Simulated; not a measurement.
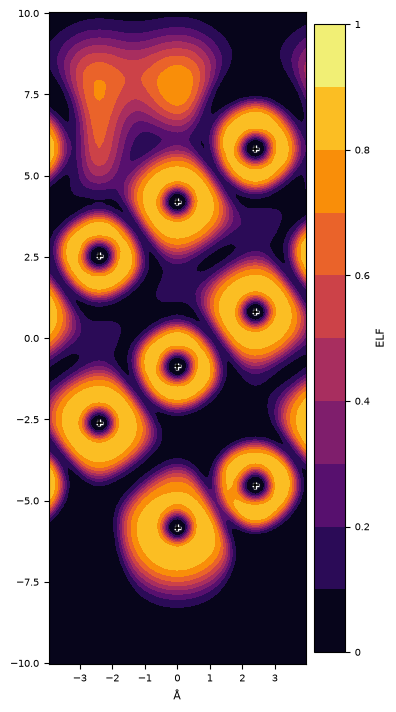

The ELF on a plane through atoms (crosses mark nuclei in the plane).

All numbers below come from an electronic-structure code, DFT r2SCAN, scalar-relativistic, plane waves, PAW.

Candidates:
A. B$_{2}$W, a = 2.94 Å, b = 2.94 Å, c = 13.74 Å, α = 90.00°, β = 90.00°, γ = 120.00°. Space group P6₃/mmc; changed on purpose from its base cell (volume × 0.94, shape and atoms relaxed); computed pressure about 23 GPa in this cell.
B. Sn$_{8}$TeSe$_{7}$, a = 4.42 Å, b = 8.41 Å, c = 11.57 Å, α = 90.00°, β = 90.10°, γ = 90.00°. Space group Pm; a generated structure, not necessarily the stable one.
C. LaS (slab), a = 4.16 Å, b = 4.16 Å, c = 26.90 Å, α = 90.00°, β = 90.00°, γ = 120.00°. 

### Which system is this?

Candidate C: LaS on the (110) plane of the calculation cell, a cut from vacuum to vacuum, which holds S and La. La–S (2.74 Å): the ELF peaks at about 0.85 in the valence shell of S, 0.8 Å from its nucleus, and drops to about 0.25 between the two atoms: no shared electron pair shows on this line. La–S (2.91 Å): the ELF peaks at about 0.85 in the valence shell of S, 0.8 Å from its nucleus, and drops to about 0.15 between the two atoms; no localised pair shows between them.

Run times: 3 timed runs behind this (inputs of 8 to 16 atoms) needed 1.8 to 14 min of wall time each, on 1 to 4 threads of AMD EPYC (Zen 3) or Intel Xeon at 2.5 GHz (Skylake/Cascade Lake). The hosts were shared, and the program was a development build.
